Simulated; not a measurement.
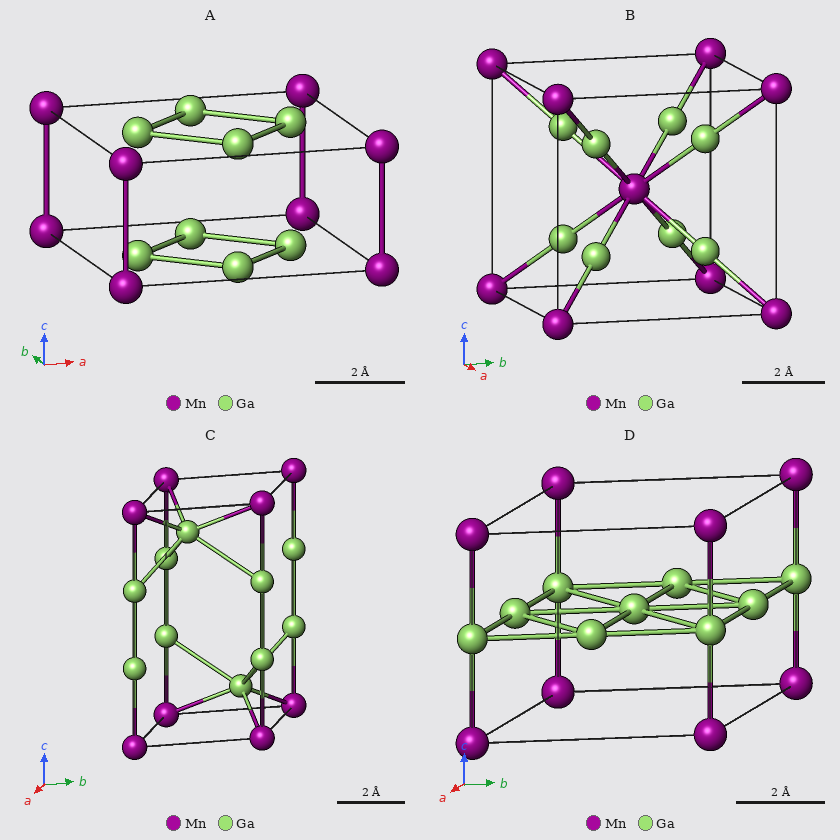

Four structures of MnGa$_{4}$, each relaxed to rest (conventional cells in solid outline, small ones repeated, each panel with its own scale). Method: DFT PBE, scalar-relativistic, plane waves, PAW, with collinear spins.

Give the type and space group of each panel.

Answer. A: 5 atoms a cell on a primitive tetragonal lattice, P4/mmm; B: 10 atoms a cell on a body-centred cubic lattice, Im-3m; C: 5 atoms a cell on a primitive hexagonal lattice, P-3m1; D: 5 atoms a cell on a primitive hexagonal lattice, P6/mmm.

Rank them by energy, lowest first.

Answer. B, then C (+275 meV/atom), A (+583 meV/atom) and D (+735 meV/atom), energies at zero smearing.

Collect the results in a table.

Answer.
| panel | structure | E − E(lowest) (meV/atom) | volume (Å³/atom) | gap (eV) |
| --- | --- | --- | --- | --- |
| B | Im-3m | 0 | 17.5 | metal |
| C | P-3m1 | 275 | 20.4 | metal |
| A | P4/mmm | 583 | 20.7 | metal |
| D | P6/mmm | 735 | 25.9 | metal |

Some of these may be structure types tried for this composition rather than known phases, and the most stable form need not be among them. Gaps are taken on the k-mesh, the band path or extra points of each run.

Run times: 4 timed runs behind this (PBE cell relaxation; inputs of 5 atoms) took 32 s to 1.9 min of wall time each, on one thread of AMD EPYC 9R45 (Zen 5). Launch command: `dft run input.yaml --threads 1 --pin off --max-ram 2560MiB --backend cpu --events-out ev --progress --plain --runs-dir out`. The hosts were shared, so the times are rough. The program was a development build.
